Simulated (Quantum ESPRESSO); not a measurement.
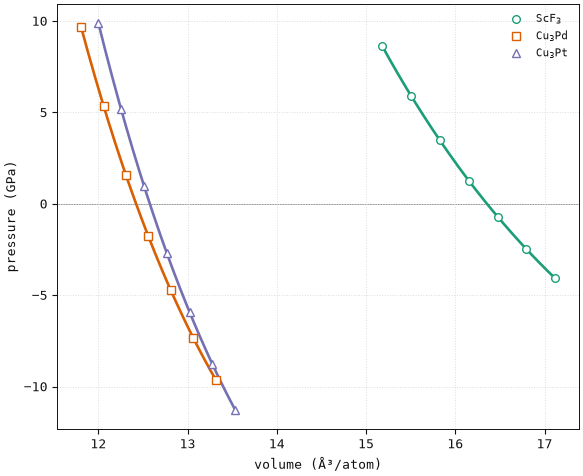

The plot gives the computed pressure against volume, with one curve for each compound, for Cu₃Pd, Cu₃Pt and ScF₃ (all in space group Pm-3m (No. 221)).

How it was computed, with Quantum ESPRESSO 7.5: plane-wave DFT, no spin polarisation; energies at scaled volumes of the given cell, shape and fractions fixed, counted from the fit's minimum, third-order Birch-Murnaghan fit. Level: r2SCAN.

```json
{"setting": "occupations", "value": "Fermi–Dirac"}
{"setting": "smearing width", "value": "0.05 eV"}
{"setting": "potentials", "value": "SG15 PBE 1.2"}
{"setting": "wave cutoff", "value": "1197 eV"}
{"setting": "density cutoff", "value": "4789 eV"}
```

Settings that differ: ScF3: k mesh 5×5×5; Cu3Pd: k mesh 3×3×3; Cu3Pt: k mesh 3×3×3.

### Order the curves by fitted equilibrium volume, smallest first.

Cu₃Pd 12.434, Cu₃Pt 12.584, ScF₃ 16.360 Å³/atom.

### Order the curves by fitted bulk modulus, smallest first.

ScF₃ 98.4, Cu₃Pd 165.5, Cu₃Pt 186.0 GPa.

Note: coarse k mesh (Cu3Pd, Cu3Pt); potentials made for another functional; spin-orbit coupling left out, heavy elements (Cu3Pt).

Timing: 3 timed runs behind this (r2SCAN equation of state; inputs of 4 atoms) took 6.9 to 16 min of wall time each, on 2 to 4 MPI ranks of various AMD EPYC, Arm Neoverse and Intel Xeon processors. Launch command of the longest: `OMP_NUM_THREADS=1 mpirun -n 2 pw.x -nk 2 -in pw.in > pw.out`. The hosts were shared with other jobs, which can slow a run.
